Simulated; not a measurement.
Input of the run:

```yaml
crystal:
  lattice:
    - [1.579, 0.9116360751, 6.1633333333]
    - [-1.579, 0.9116360751, 6.1633333333]
    - [0.0, -1.8232721501, 6.1633333333]
  atoms:
    - { symbol: W, position: [0.0, 0.0, 0.0] }
    - { symbol: S, position: [0.581, 0.581, 0.581] }
    - { symbol: S, position: [0.7503, 0.7503, 0.7503] }
kpoints:
  mp_grid: { grid: [10, 10, 10] }
  band_path:
    path:
      - [0.0, 0.0, 0.0]
      - [0.5, 0.0, 0.0]
      - [0.5, 0.1812521368, -0.1812521368]
    npoints: 6
scf:
  occupations: { method: fermi_dirac, width: 0.05 }
hamiltonian:
  xc: lda
  pseudopotentials: { kind: all_electron, lapw: { basis_error: 0.002 } }
output:
  forces: true
  stress: true
  eigenvalues: true
```

System: WS2, space group R3m, 3 atoms in the primitive cell.

LDA, all-electron LAPW, no spin polarisation, no spin-orbit coupling, 10×10×10 k mesh.

Predict the main features of the band structure. The path is Γ–L–B1.

A semiconductor. The gap along this path is 1.94 eV and direct: both edges lie at B1. Points of the k mesh that the path doesn't sample narrow it to 0.99 eV. The top valence level at B1 is a single band, not degenerate (spin aside). The top valence band spans 1.2 eV and the lowest conduction band 1.0 eV. The direct gaps are 3.41 eV at Γ, 1.94 eV at B1 and 3.97 eV at L.

Spin-orbit coupling is left out, which matters for W. LDA, GGA and most meta-GGA functionals understate gaps. The cell is at −4 GPa in this functional. In reduced coordinates of the cell that was run, L is (0.5, 0, 0) and B1 is (0.5, 0.181, −0.181).

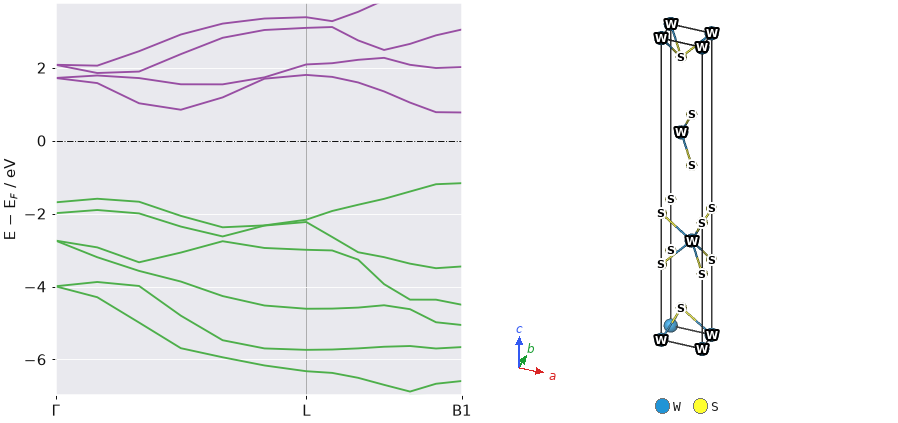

Band structure, beside the structure. Energies are counted from the Fermi level.

Time and hardware: a run of the LDA band structure behind this (3 atoms in its input) needed 53 s on 2 threads of Arm Neoverse V2, with a peak memory of 0.57 GiB. Launch command: `dft run input.yaml --threads 2 --pin off --max-ram 8192MiB --backend cpu --events-out ev --progress --plain --runs-dir out`. The host was shared, so the time is rough. The program was a development build.
